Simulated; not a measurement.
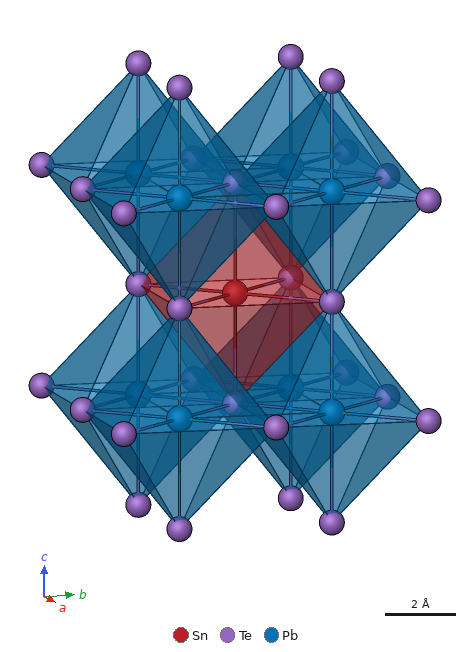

This is a symmetric starting cell of SnTe2Pb. Style: polyhedral. Shown: the cell of the calculation, slightly off an axis.

These are results of DFT PBE, scalar-relativistic, plane waves, PAW, not measurements. Settings: plane-wave cutoff 420 eV; k-point mesh 8 × 8 × 6; occupations gaussian; smearing width 0.05 eV; no spin polarisation.

The variant: The cell is strained by +3.4 % along c and +0.4 % across it (volume +4.2 %), the atoms keeping their fractional coordinates. No relaxation follows. The starting cell wasn't computed here and needn't be at equilibrium, so pressure and forces aren't due to the change alone.

Input
```yaml
crystal:
  lattice:
    - [4.5832147232, 0.0, 0.0]
    - [0.0, 4.5832147232, 0.0]
    - [0.0, 0.0, 6.6854398484]
  atoms:
    - { symbol: Sn, position: [0.5, 0.5, 0.5] }
    - { symbol: Te, position: [0.0, 0.0, 0.5] }
    - { symbol: Te, position: [0.5, 0.5, 0.0] }
    - { symbol: Pb, position: [0.0, 0.0, 0.0] }
basis:
  ecutwfc: 420
kpoints:
  mp_grid: { grid: [8, 8, 6] }
hamiltonian:
  xc: pbe
scf:
  occupations: { method: gaussian, width: 0.05 }
output:
  forces: true
  stress: true
  eigenvalues: true
```

Command:
```bash
dft run input.yaml --threads 1 --pin off --max-ram 1331MiB --backend cpu --events-out ev --progress --plain --runs-dir out
```

Predict the response.

Among the bonded contacts that change: Sn–Te 3.229 → 3.241 to 3.343 Å, Pb–Te 3.229 → 3.241 to 3.343 Å. The space group stays P4/mmm (No. 123). The pressure is −0.8 GPa (not all of it need come from the change, since the unchanged cell can be under pressure at this level too). The principal stresses (compression positive) are −2.6 GPa along c and 0.1 GPa across it. All forces vanish by symmetry.

The changed structure in the same view:

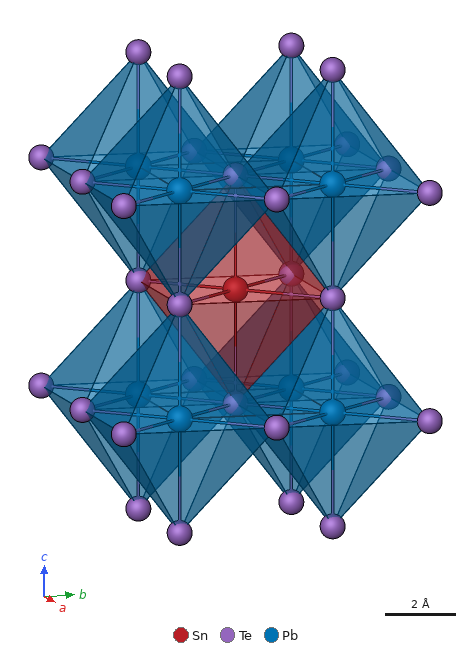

The PBE single point behind this (4 atoms in its input) needed 28 s (wall time) on one thread (processor not recorded). The program was a development build.
